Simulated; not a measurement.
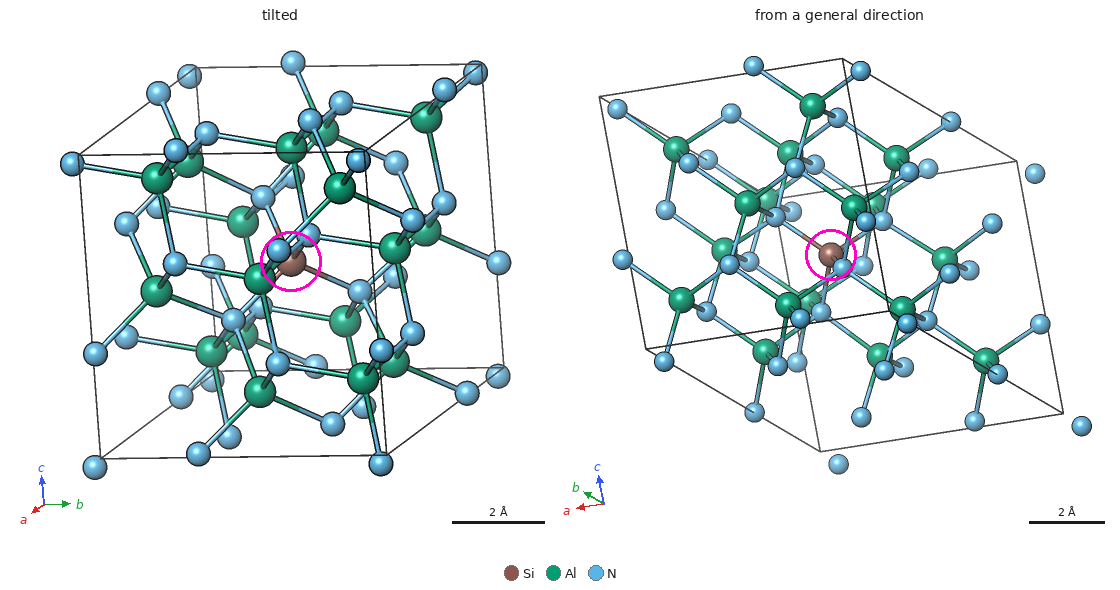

Drawn in the ball-and-stick manner and seen slightly off an axis and from a general direction. The edges of the supercell are marked. The host is AlN, in a cell of 36 sites, and the cell is neutral. A ring marks the defect's site.

Question: Describe the defect.

Answer: Silicon on an aluminium site (a substitutional impurity). It is bonded to four N in a tetrahedral arrangement at about 1.8 Å.

The calculation: DFT PBE, scalar-relativistic, plane waves, PAW, with a kinetic-energy cutoff of 420 eV, the zone sampled with 2×2×2 points, Gaussian smearing of 0.02 eV, collinear spins.

Question: Does a spin moment come with the defect?

Answer: Yes, a net moment of 1.0 μB per cell in this solution.

The atoms were relaxed in the host's cell with DFT PBE, scalar-relativistic, plane waves, PAW.

Timing: the PBE relaxation behind this (36 atoms in its input) needed 24 s of wall time on 8 threads of Intel Xeon Platinum 8488C (Sapphire Rapids), with a peak memory of 1.2 GiB. The machine was shared, so the time is rough. The program was a development build.
